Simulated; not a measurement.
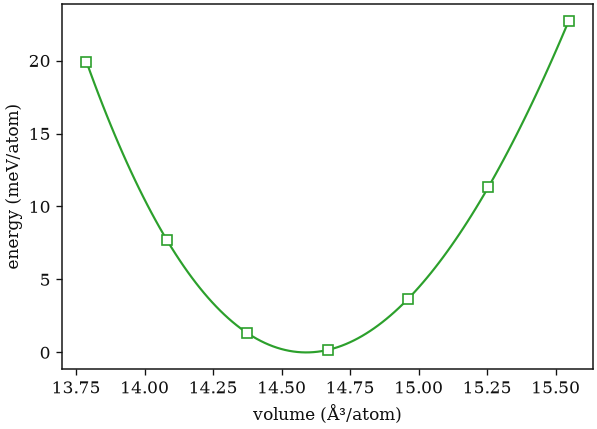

The plot gives the computed energy against volume.

Method: plane-wave DFT, no spin polarisation; energies at scaled volumes of the given cell, shape and fractions fixed, counted from the fit's minimum, third-order Birch-Murnaghan fit. Level: PBE0.

### For which of these solids was it computed?
A. Si, P6/mmm (No. 191)
B. TlI, Pm-3m (No. 221)
C. BeTe, F-43m (No. 216)

A, Si: energy from 0.17 meV/atom to 22.73 meV/atom, V0 14.59 Å³/atom, B0 130 GPa. The others give: TlI, energy from 0.08 meV/atom to 31.22 meV/atom, V0 38.97 Å³/atom, B0 17.5 GPa; BeTe, energy from 0.37 meV/atom to 56.17 meV/atom, V0 22.32 Å³/atom, B0 61.2 GPa.

For Si, limits of the calculation: coarse k mesh; the atomic fractions, and in a volume scan the shape, are frozen while scaling, which makes layered, chain and framework solids too stiff.

For TlI, limits of the calculation: spin-orbit coupling left out, heavy elements.

Timing: 3 timed runs behind this (PBE0 equation of state) needed 1.7 to 3.2 min of wall time each, on 2 threads of AMD EPYC 7R13 (Zen 3). The hosts were shared with other jobs. The program was a development build.
